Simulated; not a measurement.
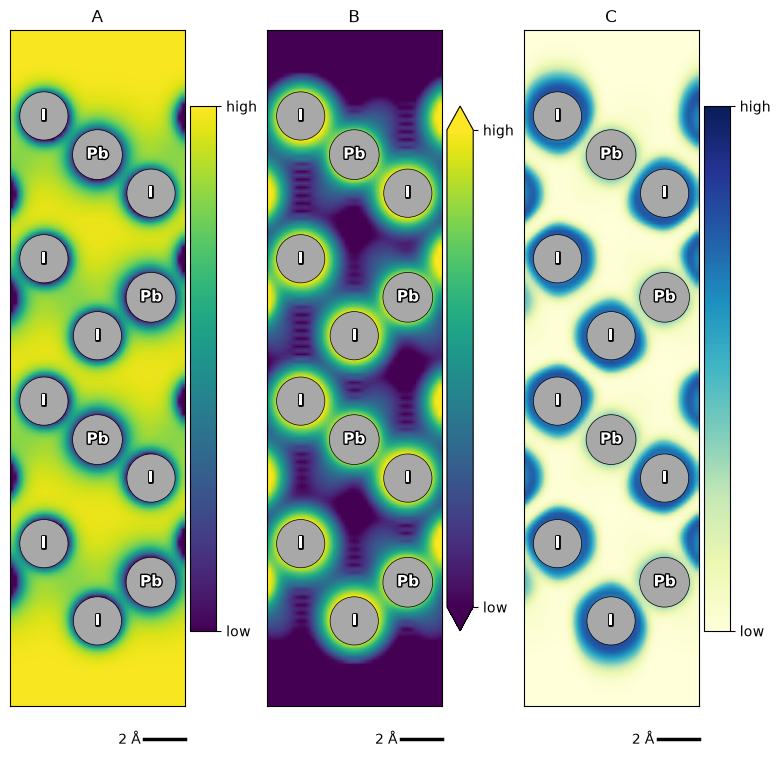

PbI$_{2}$ (slab): 3 fields on the (110) plane of the calculation cell, a cut from vacuum to vacuum, with unlabelled colour scales. Grey discs cover the atomic cores.

All numbers below come from an electronic-structure code, DFT PBE+D3(BJ), scalar-relativistic, plane waves, PAW.

> Match the panels to the quantities (electron localisation function, electrostatic potential energy of an electron and valence pseudo-density).

Panel A: electrostatic potential energy of an electron (low next to the atoms, rising into the space between them). Panel B: valence pseudo-density. Panel C: electron localisation function. From the grid: Pb–I (3.24 Å): ρ at the midpoint is about 0.2 e/Å³; the ELF is about 0.35 at the midpoint and 0.25 at its lowest between the atoms.

Cost: the PBE+D3(BJ) single point behind this (12 atoms in its input) needed 1.7 min (wall time) on 4 threads of Intel Xeon at 2.6 GHz (Ice Lake), with a peak memory of 3.4 GiB. The host was shared, and the program was a development build.
